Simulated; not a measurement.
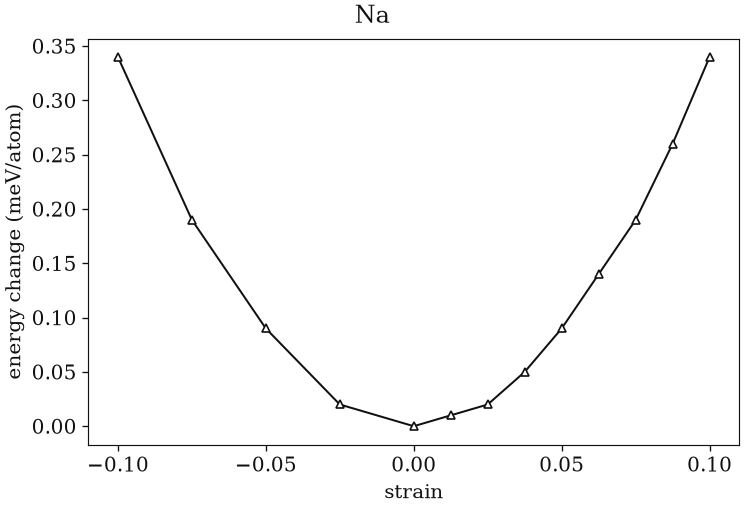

Plotted: energy change against strain for Na, space group Pm-3m (No. 221).

Cell as given: a = 7.023 Å, b = 7.023 Å, c = 7.023 Å, α = 90.00°, β = 90.00°, γ = 90.00°; 1 atom.

How it was computed, with an electronic-structure code: homogeneous strain of a crystal along one Voigt pattern with engineering shear, fractional coordinates fixed, by plane-wave density functional theory with PAW datasets, free energies less that of the undisturbed cell; scalar-relativistic. Level: LDA, no spin polarisation.

wave cutoff 420 eV; k mesh 8×8×8; occupations Gaussian; smearing width 0.15 eV; k shift (0, 0, 0) (mesh steps); start as given; strain pattern (0, 0, 0, 0, 1, 0) (xx yy zz yz xz xy with engineering shear).

The points at strain −0.075, −0.025, 0.05 and 0.1 follow from computed ones by symmetry.

Tabulate the plotted points.

| strain | energy change (meV/atom) |
| --- | --- |
| −0.1000 | 0.34 |
| −0.0750 | 0.19 |
| −0.0500 | 0.09 |
| −0.0250 | 0.02 |
| 0.0000 | 0.00 |
| 0.0125 | 0.01 |
| 0.0250 | 0.02 |
| 0.0375 | 0.05 |
| 0.0500 | 0.09 |
| 0.0625 | 0.14 |
| 0.0750 | 0.19 |
| 0.0875 | 0.26 |
| 0.1000 | 0.34 |

Keep in mind: reference crystal is not relaxed.

Cost: 9 of the runs behind this (LDA single point) needed 3.4 to 10 s of wall time each (median 9.5 s), on one thread (processor not recorded). The program was a development build.
